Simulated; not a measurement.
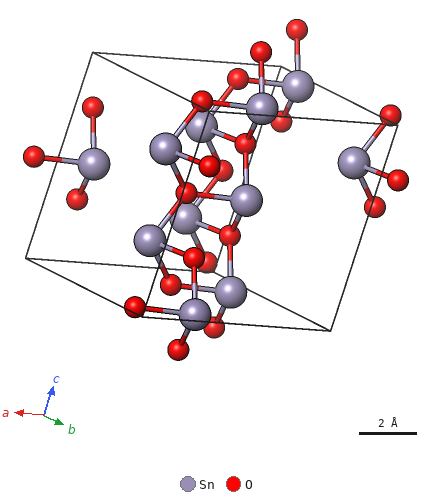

Starting frame of a dynamics run of a 16-atom cell of SnO (set up in Pmn2_1). The picture is a ball-and-stick view of the simulation cell, seen from a free direction. Bonds to atoms that aren't drawn are left out.

Computed with an electronic-structure code, DFT PBE+D3(BJ), scalar-relativistic, plane waves, PAW.

The input:
```yaml
crystal:
  lattice:
    - [0.0, -5.7487718259, 4.2775286081]
    - [0.0, 5.7487718259, 4.2775286081]
    - [-6.7983097312, 0.0, -4.2775286081]
  atoms:
    - { symbol: Sn, position: [0.3906175, 0.6225265, 0.5] }
    - { symbol: Sn, position: [0.8906175, 0.1225265, 0.5] }
    - { symbol: Sn, position: [0.1406175, 0.3725265, 0.0] }
    - { symbol: Sn, position: [0.6406175, 0.8725265, 0.0] }
    - { symbol: Sn, position: [0.7475265, 0.5156175, 0.25] }
    - { symbol: Sn, position: [0.2475265, 0.0156175, 0.25] }
    - { symbol: Sn, position: [0.4975265, 0.2656175, 0.75] }
    - { symbol: Sn, position: [0.9975265, 0.7656175, 0.75] }
    - { symbol: O, position: [0.1728035, 0.0640535, 0.5] }
    - { symbol: O, position: [0.6728035, 0.5640535, 0.5] }
    - { symbol: O, position: [0.9228035, 0.8140535, 0.0] }
    - { symbol: O, position: [0.4228035, 0.3140535, 0.0] }
    - { symbol: O, position: [0.1890535, 0.2978035, 0.25] }
    - { symbol: O, position: [0.6890535, 0.7978035, 0.25] }
    - { symbol: O, position: [0.9390535, 0.0478035, 0.75] }
    - { symbol: O, position: [0.4390535, 0.5478035, 0.75] }
basis:
  ecutwfc: 420
kpoints:
  mp_grid: { grid: [2, 2, 2], shift: [0.5, 0.5, 0.5] }
hamiltonian:
  xc: pbe
  dispersion: d3bj
scf:
  occupations: { method: fermi_dirac, width: 0.1034 }
  lower_state_search: "off"
  convergence: { dr2_threshold: 1.0e-07 }
output:
  forces: true
  stress: true
md:
  timestep: 8.0
  n_steps: 30
  ensemble: nve
  temperature: 1200.0
  initial_velocities: maxwell_boltzmann
  seed: 7718
```

Command:
```bash
dft run input.yaml --threads 4 --pin off --max-ram 5120MiB --backend cpu --events-out ev --progress --plain --runs-dir out
```

**What does the trajectory do?**

The mean temperature in the second half is 674 K (standard deviation 70 K). The potential energy still changes at the end, so equilibrium isn't shown. The potential energy in the second half lies on average 65.7 meV per atom above the first frame. The mean pressure there is −1.2 GPa. In the second half of the run the atoms are, in the root-mean-square, this far from where they began (common drift taken out): O 0.21 Å, Sn 0.16 Å. That is small against the typical shortest distance between atoms in the first frame, about 2.2 Å: the atoms vibrate about their sites and the arrangement holds. The total energy stays between 0 and 3.9 meV per atom of its start. A straight-line fit has a slope that amounts to −0.21 meV per atom over 240 fs (0.3 % of the mean kinetic energy), and the ripple about it is 4.4 % of the kinetic energy's fluctuation. That is tolerable for a short run, though not tight (an offset or drift over 2 % of the kinetic energy, or a ripple over 7 %). The time step of 8 fs is long for the fastest vibrations here (lightest element oxygen).

Along the run (each row but the first and the last is the mean over the interval that it begins):

```tsv
time (fs)	potential energy (meV/atom)	T (K)	p (GPa)
0.0	0.0	1200	-3.2
24.0	84.9	526	-1.7
48.0	88.1	487	-1.8
72.0	104.3	361	-0.3
96.0	79.9	559	0.3
120.0	60.6	715	0.4
144.0	57.6	741	-0.9
168.0	65.0	679	-1.9
192.0	75.9	595	-2.6
216.0	70.4	638	-1.3
240.0	62.6	687	0.1
```

The paths of the atoms, magnified 2 times:

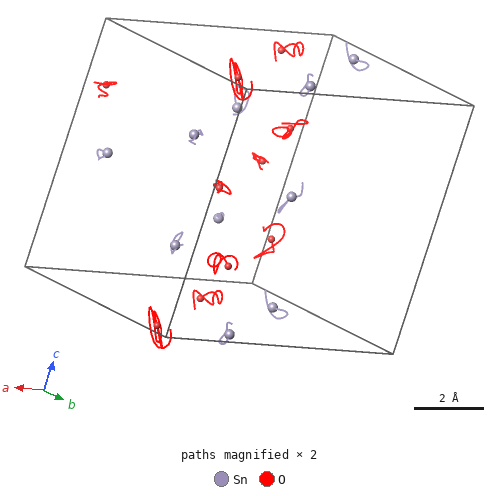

The run took 4.1 min on 4 threads of Arm Neoverse N1, with other jobs on the host, peak memory 1 GiB.
